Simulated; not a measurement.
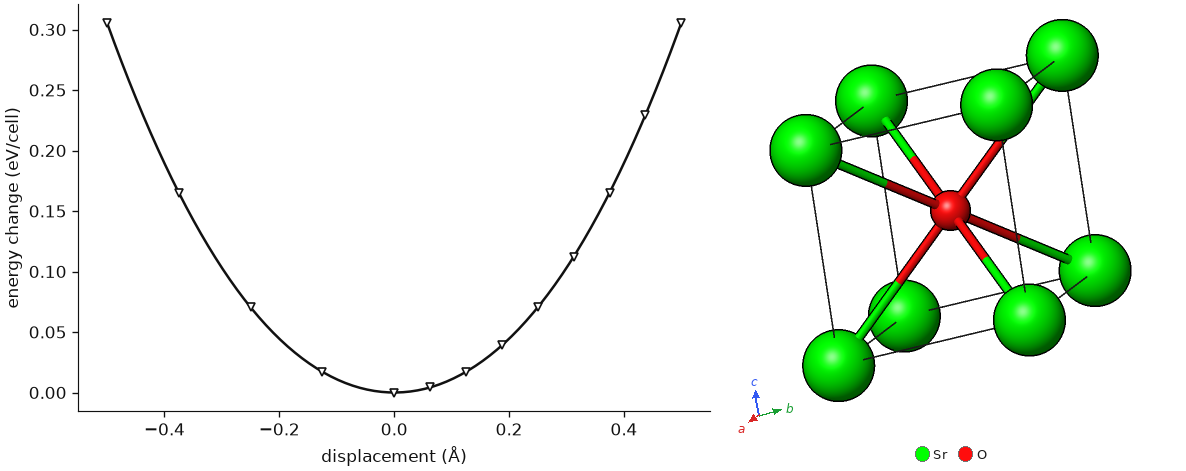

Plotted: energy change against displacement for SrO, space group Fm-3m (No. 225). The cell is drawn beside the plot.

Starting cell:
```yaml
crystal:
  lattice:
    - [0.00000, 2.56980, 2.56980]
    - [2.56980, 0.00000, 2.56980]
    - [2.56980, 2.56980, 0.00000]
  atoms:
    - { symbol: Sr, position: [0.00000, 0.00000, 0.00000] }
    - { symbol: O, position: [0.50000, 0.50000, 0.50000] }
```

How it was computed, with an electronic-structure code: all atoms of one element of a crystal moved along a line, all else fixed, by plane-wave density functional theory with PAW datasets, free energies less that of the undisturbed cell; scalar-relativistic. Level: PBE, no spin polarisation.

wave cutoff 420 eV; k mesh 8×8×8; occupations Gaussian; smearing width 0.05 eV; k shift (0, 0, 0) (mesh steps); start as given; moved element Sr; direction (0.5774, 0.5774, 0.5774) (Cartesian unit vector).

The points at displacement −0.375, −0.125, 0.25 and 0.5 follow from computed ones by symmetry.

**Is the given structure stable along this path?**

Yes: the energy rises on both sides of the starting structure, which is therefore a minimum along this path.

**What does the calculation give for the harmonic force constant k (E = k x²/2 near the start)?**

2.16 eV/Å².

Keep in mind: reference crystal is not relaxed.

Cost: 9 of the runs behind this (PBE single point; inputs of 2 atoms) needed 0.99 to 4 s of wall time each (median 2.7 s), on one thread of Arm Neoverse V1. Launch command: `dft run input.yaml --threads 1 --pin off --max-ram 2560MiB --backend cpu --events-out ev --progress --plain --runs-dir out`. The hosts were shared, and the program was a development build.
